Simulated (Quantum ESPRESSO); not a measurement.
# WC (P1) in Quantum ESPRESSO: single point with PBE

Aim: the single point of WC with PBE.

All numbers are computed with Quantum ESPRESSO 7.5; they aren't measurements. Logs are shortened: lines on timing, memory, paths and dates and some standing lists are left out, and cuts for length are marked.

### Step 1. Starting point

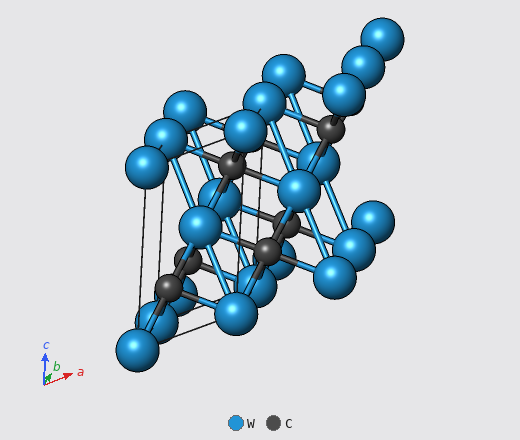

The structure, seen slightly off an axis (tungsten blue, carbon dark grey).

The cell comes from a database or a generator and needn't be the stable form of this composition.

### Step 2. Single point, PBE

run.py

```python
import numpy as np
from ase.calculators.espresso import Espresso, EspressoProfile
from ase import Atoms

atoms = Atoms(['W', 'W', 'C', 'C'],
              cell=[[0.06433374, -2.17035201, -2.3423775], [-2.21402273, -0.0532311, -2.22481266], [2.26492824, 1.86856299, -4.44729973]],
              scaled_positions=[[0.49841269, 0.49859126, 0.49886254], [0.00251285, 0.00594371, 0.999251], [0.74955064, 0.74657607, 0.74861648], [0.24952382, 0.24888895, 0.25326998]],
              pbc=True)

input_data = {
    'control': {'calculation': 'scf', 'prefix': 'pwscf', 'outdir': './tmp', 'tprnfor': True, 'tstress': True, 'disk_io': 'nowf'},
    'system': {'ecutwfc': 55.0, 'ecutrho': 440.0, 'nbnd': 26, 'occupations': 'smearing', 'smearing': 'fd', 'degauss': 0.00367493},
    'electrons': {'conv_thr': 8e-10, 'electron_maxstep': 120, 'mixing_beta': 0.5},
}
pseudopotentials = {'W': 'W_pbe_v1.2.uspp.F.UPF', 'C': 'C.pbe-n-kjpaw_psl.1.0.0.UPF'}
profile = EspressoProfile(command='pw.x', pseudo_dir='pseudo')
dft = Espresso(profile=profile, input_data=input_data, pseudopotentials=pseudopotentials, kpts=(10, 10, 6), koffset=(0, 0, 0))
atoms.calc = dft

print(f'energy {atoms.get_potential_energy():.8f} eV')
print('forces (eV/A)')
print(np.round(atoms.get_forces(), 6))
print('stress (eV/A^3, Voigt)')
print(np.round(atoms.get_stress(), 8))
print(f'Fermi level {dft.get_fermi_level():.4f} eV')
```

Potentials or basis: SSSP 1.3 efficiency PBE.

Command:

```
$ OMP_NUM_THREADS=1 python run.py
```

Output:

```text
energy -4830.67026521 eV
forces (eV/A)
[[ 0.080985  0.039663  0.049093]
 [ 0.016378  0.131921 -0.037883]
 [ 0.006736  0.066027 -0.181284]
 [-0.104099 -0.237611  0.170073]]
stress (eV/A^3, Voigt)
[ 0.07003523 -0.2469945   0.060558    0.0571296  -0.00300788 -0.02504918]
Fermi level 21.8626 eV
```

espresso.pwi:

```text
&CONTROL
   calculation      = 'scf'
   tstress          = .true.
   tprnfor          = .true.
   outdir           = './tmp'
   prefix           = 'pwscf'
   disk_io          = 'nowf'
   pseudo_dir       = 'pseudo'
/
&SYSTEM
   nbnd             = 26
   ecutwfc          = 55.0
   ecutrho          = 440.0
   occupations      = 'smearing'
   degauss          = 0.00367493
   smearing         = 'fd'
   ntyp             = 2
   nat              = 4
   ibrav            = 0
/
&ELECTRONS
   electron_maxstep = 120
   conv_thr         = 8e-10
   mixing_beta      = 0.5
/
&IONS
/
&CELL
/
&FCP
/
&RISM
/
ATOMIC_SPECIES
W 183.84 W_pbe_v1.2.uspp.F.UPF
C 12.011 C.pbe-n-kjpaw_psl.1.0.0.UPF

K_POINTS automatic
10 10 6  0 0 0

CELL_PARAMETERS angstrom
0.06433374000000 -2.17035201000000 -2.34237750000000
-2.21402273000000 -0.05323110000000 -2.22481266000000
2.26492824000000 1.86856299000000 -4.44729973000000

ATOMIC_POSITIONS angstrom
W 0.0580602245 -0.1761154654 -4.4953340576  
W 2.2502339607 1.8613932771 -4.4630783871  
C 0.0908476138 -0.2676927553 -6.7460443158  
C 0.0386453381 -0.0815522458 -2.2645777822
```

espresso.pwo:

```text
This program is part of the open-source Quantum ESPRESSO suite
     for quantum simulation of materials; please cite
         "P. Giannozzi et al., J. Phys.:Condens. Matter 21 395502 (2009);
         "P. Giannozzi et al., J. Phys.:Condens. Matter 29 465901 (2017);
         "P. Giannozzi et al., J. Chem. Phys. 152 154105 (2020);
     in publications or presentations arising from this work. More details at

Warning: card &CELL ignored
Warning: card &FCP ignored
Warning: card &RISM ignored

     file C.pbe-n-kjpaw_psl.1.0.0.UPF: wavefunction(s)  2S 2P renormalized

     G-vector sticks info
     --------------------
     sticks:   dense  smooth     PW     G-vecs:    dense   smooth      PW
     Sum        1069     533    171                44161    15581    2889

     Using Slab Decomposition

     bravais-lattice index     =            0
     lattice parameter (alat)  =       6.0357  a.u.
     unit-cell volume          =     283.4130 (a.u.)^3
     number of atoms/cell      =            4
     number of atomic types    =            2
     number of electrons       =        36.00
     number of Kohn-Sham states=           26
     kinetic-energy cutoff     =      55.0000  Ry
     charge density cutoff     =     440.0000  Ry
     scf convergence threshold =      8.0E-10
     mixing beta               =       0.5000
     number of iterations used =            8  plain     mixing
     Exchange-correlation= SLA  PW   PBX  PBC
                           (   1   4   3   4   0   0   0)

     celldm(1)=   6.035686  celldm(2)=   0.000000  celldm(3)=   0.000000
     celldm(4)=   0.000000  celldm(5)=   0.000000  celldm(6)=   0.000000

     crystal axes: (cart. coord. in units of alat)
               a(1) = (   0.020142  -0.679520  -0.733380 )
               a(2) = (  -0.693193  -0.016666  -0.696572 )
               a(3) = (   0.709131   0.585033  -1.392415 )

     reciprocal axes: (cart. coord. in units 2 pi/alat)
               b(1) = (  0.334163 -1.132053 -0.305457 )
               b(2) = ( -1.066925  0.381715 -0.382985 )
               b(3) = (  0.357739  0.405291 -0.365701 )

     PseudoPot. # 1 for W  read from file:
     W_pbe_v1.2.uspp.F.UPF
     Pseudo is Ultrasoft + core correction, Zval = 14.0
     Generated by new atomic code, or converted to UPF format
     Using radial grid of  923 points,  8 beta functions with:
                l(1) =   0
                l(2) =   0
                l(3) =   0
                l(4) =   1
                l(5) =   1
                l(6) =   2
                l(7) =   2
                l(8) =   3
     Q(r) pseudized with  6 coefficients,  rinner =    1.350   1.350   1.350
                                                       1.350   1.350   1.350
                                                       1.350

     PseudoPot. # 2 for C  read from file:
     C.pbe-n-kjpaw_psl.1.0.0.UPF
     Pseudo is Projector augmented-wave + core cor, Zval =  4.0
     Generated using "atomic" code by A. Dal Corso  v.5.1
     Shape of augmentation charge: PSQ
     Using radial grid of 1073 points,  4 beta functions with:
                l(1) =   0
                l(2) =   0
                l(3) =   1
                l(4) =   1
     Q(r) pseudized with 0 coefficients

     atomic species   valence    mass     pseudopotential
     W                14.00   183.84000     W ( 1.00)
     C                 4.00    12.01100     C ( 1.00)

     No symmetry found

   Cartesian axes

     site n.     atom                  positions (alat units)
         1        W      tau(   1) = (   0.0181782  -0.0551404  -1.4074541  )
         2        W      tau(   2) = (   0.7045307   0.5827877  -1.3973551  )
         3        C      tau(   3) = (   0.0284437  -0.0838125  -2.1121339  )
         4        C      tau(   4) = (   0.0120996  -0.0255334  -0.7090217  )

     number of k points=   304  Fermi-Dirac smearing, width (Ry)=  0.0037

     Number of k-points >= 100: set verbosity='high' to print them.

     Dense  grid:    44161 G-vectors     FFT dimensions: (  45,  40,  72)

     Smooth grid:    15581 G-vectors     FFT dimensions: (  30,  27,  48)

     Initial potential from superposition of free atoms

     starting charge      35.7992, renormalised to      36.0000

     negative rho (up, down):  1.262E-01 0.000E+00
     Starting wfcs are   34 randomized atomic wfcs

     Self-consistent Calculation

     iteration #  1     ecut=    55.00 Ry     beta= 0.50
     Davidson diagonalization with overlap
     ethr =  1.00E-02,  avg # of iterations =  2.1

     negative rho (up, down):  1.291E-01 0.000E+00
[... 85 lines left out ...]
     iteration # 11     ecut=    55.00 Ry     beta= 0.50
     Davidson diagonalization with overlap
     ethr =  6.40E-12,  avg # of iterations =  4.2

     negative rho (up, down):  1.365E-01 0.000E+00

     End of self-consistent calculation

     Number of k-points >= 100: set verbosity='high' to print the bands.

     the Fermi energy is    21.8626 ev

!    total energy              =    -355.04774686 Ry
     estimated scf accuracy    <          4.0E-10 Ry
     smearing contrib. (-TS)   =      -0.00122680 Ry
     internal energy E=F+TS    =    -355.04652006 Ry

     The total energy is F=E-TS. E is the sum of the following terms:
     one-electron contribution =     -20.60771318 Ry
     hartree contribution      =      33.81295907 Ry
     xc contribution           =     -91.87765955 Ry
     ewald contribution        =    -264.03520102 Ry
     one-center paw contrib.   =     -12.33890538 Ry

     convergence has been achieved in  11 iterations

     negative rho (up, down):  1.365E-01 0.000E+00

     Forces acting on atoms (cartesian axes, Ry/au):

     atom    1 type  1   force =     0.00314983    0.00154264    0.00190943
     atom    2 type  1   force =     0.00063699    0.00513091   -0.00147342
     atom    3 type  2   force =     0.00026198    0.00256803   -0.00705081
     atom    4 type  2   force =    -0.00404879   -0.00924158    0.00661480

     Total force =     0.015709     Total SCF correction =     0.000006

     Computing stress (Cartesian axis) and pressure

     negative rho (up, down):  1.365E-01 0.000E+00
          total   stress  (Ry/bohr**3)                   (kbar)     P=       62.17
  -0.00076278   0.00027282   0.00003276         -112.21       40.13        4.82
   0.00027282   0.00269011  -0.00062222           40.13      395.73      -91.53
   0.00003276  -0.00062222  -0.00065956            4.82      -91.53      -97.02

=------------------------------------------------------------------------------=
   JOB DONE.
=------------------------------------------------------------------------------=
```

Wall time 2.6 min (1 thread of AMD EPYC 9R14 (Zen 4), shared host); peak memory 0.58 GiB.

Results:

```yaml
Free_energy: -4830.6707 eV
Pressure: 6.2 GPa
Largest_force: 0.310 eV/Å
Band_gap_on_the_k_mesh: none (metal or under the smearing width)
```

Forces on the atoms (eV/Å):
```
W    0.081  0.040  0.049
W    0.016  0.132 -0.038
C    0.007  0.066 -0.181
C   -0.104 -0.238  0.170
```

Stress tensor (GPa, compression positive):
```
-11.22   4.01   0.48
  4.01  39.57  -9.15
  0.48  -9.15  -9.70
```

Levels at points of the mesh, in eV from the Fermi level:
```csv
k point,band 14,band 15,band 16,band 17,band 18,band 19,band 20,band 21,band 22,band 23
"(0.00, 0.00, 0.00)",-3.43,-2.97,-1.75,-1.44,-1.23,-1.02,-0.67,-0.45,0.27,1.96
"(0.00, 0.00, -0.50)",-5.46,-5.19,-5.06,-1.43,-1.39,-0.88,-0.86,0.01,0.12,4.35
"(0.00, -0.50, 0.00)",-6.08,-5.53,-5.37,-1.07,-0.92,1.38,1.42,2.06,2.13,4.88
"(0.00, -0.50, -0.50)",-5.81,-5.69,-2.73,-1.68,0.73,0.79,1.34,1.94,2.66,3.33
"(-0.50, 0.00, 0.00)",-5.75,-4.92,-4.87,-1.75,-1.64,1.10,1.24,1.92,2.00,4.27
"(-0.50, 0.00, -0.50)",-5.77,-4.91,-2.91,-2.64,0.57,0.82,1.14,2.14,2.19,2.48
"(-0.50, -0.50, 0.00)",-5.84,-5.68,-2.43,-1.97,0.36,0.67,1.48,1.89,2.49,2.87
"(-0.50, -0.50, -0.50)",-6.09,-5.18,-5.10,-1.18,-1.01,1.12,1.19,2.06,2.13,4.84
```

Spin-orbit coupling is left out, which matters for the levels of W.
